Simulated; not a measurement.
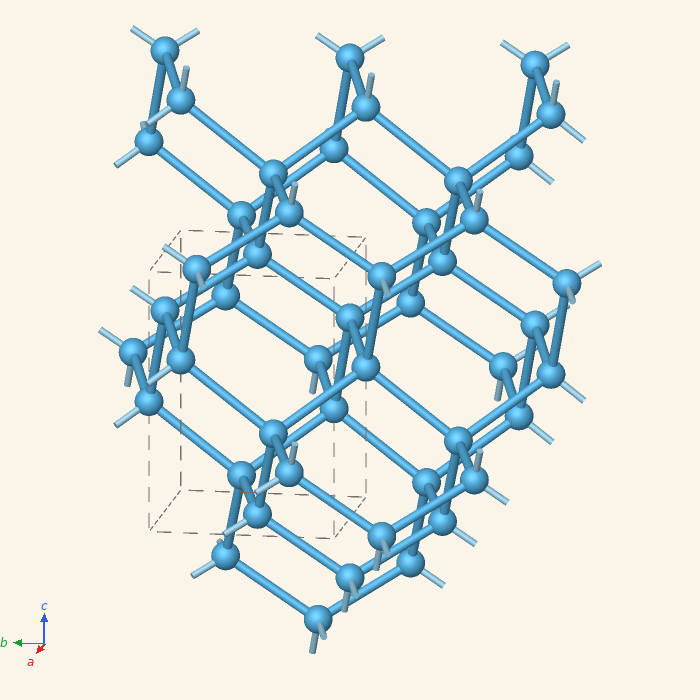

The picture shows a finite piece of the underlying net of a crystal structure, nodes on the atoms' positions. Nodes are coloured by topological kind. Edges to nodes outside the piece are drawn as stubs.

Q: Classify the net: periodicity, connectivity, name.

A: A uninodal 4-connected, three-periodic net. It is the dia net, known from diamond, zinc blende and cristobalite.

Q: Give point symbol and coordination sequence.

A: 6^6, sequence 4, 12, 24, 42, 64, 92.

Where the net comes from. The compound is InGaAs₂ (space group P-4m2, No. 115), taken as coordinates from a relaxation with DFT, PBEsol, plane waves, PAW. Bonds are taken as As–Ga below 2.8 Å and As–In below 2.9 Å. The graph is simplified in the usual way: terminal and isolated atoms are pruned, two-connected atoms become edges. In, Ga and As are 4-connected nodes.

Timing: a run of the PBEsol relaxation behind this (4 atoms in its input) took 25 s (wall time) on 2 threads of Arm Neoverse V1, with a peak memory of 0.41 GiB. The host was shared, and the program was a development build.
